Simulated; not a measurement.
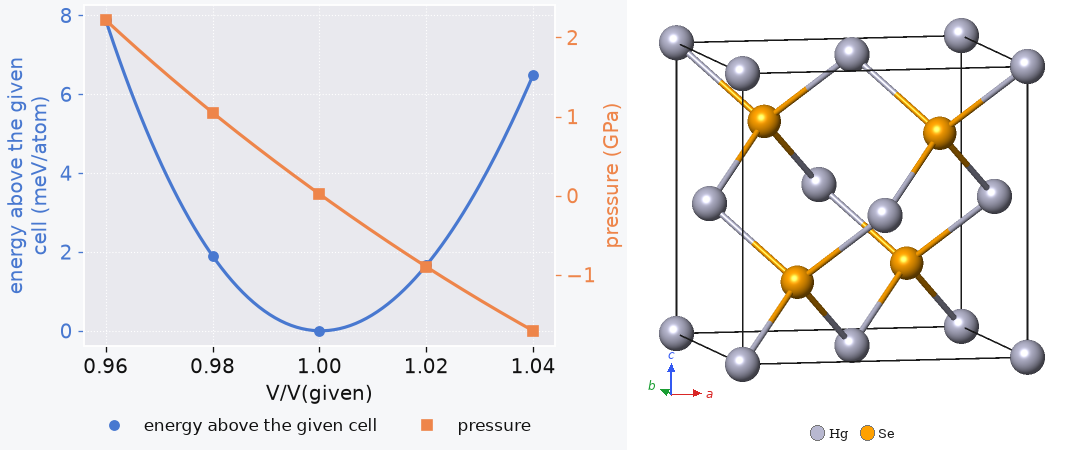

Caption: Energy above the given cell and pressure against V/V(given) for HgSe, space group F-43m (No. 216). The conventional cell is drawn beside the plot.

V(given) is 29.42 Å³/atom.

The energy above the given cell is 7.88 meV/atom at V/V(given) 0.96 and 6.49 meV/atom at 1.04; the lowest computed point is at V/V(given) 1.00 (0.00 meV/atom). The pressure falls from 2.22 GPa at V/V(given) 0.96 to −1.71 GPa at 1.04, and changes sign near 1.00. The bulk modulus is 48.6 GPa. The bulk modulus pressure slope is 5.34. The gap on the k mesh is 0 eV.

Computed with an electronic-structure code: plane-wave density functional theory, PAW datasets, Gaussian smearing 0.05 eV: equation of state, the given zero-pressure cell scaled in volume with shape and atoms relaxed (as far as symmetry leaves them free). Level: PBE with D4, no spin polarisation. The state reached is without moments.

exact exchange fraction 0; fraction rule fixed; exchange screening 0 1/Å; wave cutoff 420 eV; k mesh 6×6×6.

Cell as given: a = 4.366 Å, b = 4.366 Å, c = 4.366 Å, α = 60.00°, β = 60.00°, γ = 60.00°; 2 atoms.

Limits of the calculation: no spin-orbit coupling, which matters for these elements.

Input of one of the runs behind the figure:
```
crystal:
  lattice:
    - [0.0, 3.0869235544, 3.0869235544]
    - [3.0869235544, 0.0, 3.0869235544]
    - [3.0869235544, 3.0869235544, 0.0]
  atoms:
    - { symbol: Hg, position: [0.0, 0.0, 0.0] }
    - { symbol: Se, position: [0.75, 0.75, 0.75] }
basis:
  ecutwfc: 420
  ecutrho_ratio: 4
kpoints:
  mp_grid: { grid: [6, 6, 6] }
hamiltonian:
  xc: pbe
  dispersion: d4
scf:
  occupations: { method: gaussian, width: 0.05 }
output:
  forces: true
  stress: true
  eigenvalues: true
```

Command:
```bash
dft run input.yaml --threads 4 --pin off --max-ram 8192MiB --backend cpu --events-out ev --progress --plain --runs-dir out
```

Run times: 5 of the runs behind this (inputs of 2 atoms) took 0.66 to 0.72 s of wall time each (median 0.66 s), on 4 threads of Arm Neoverse V1. The hosts were shared, so the times are rough. The program was a development build.
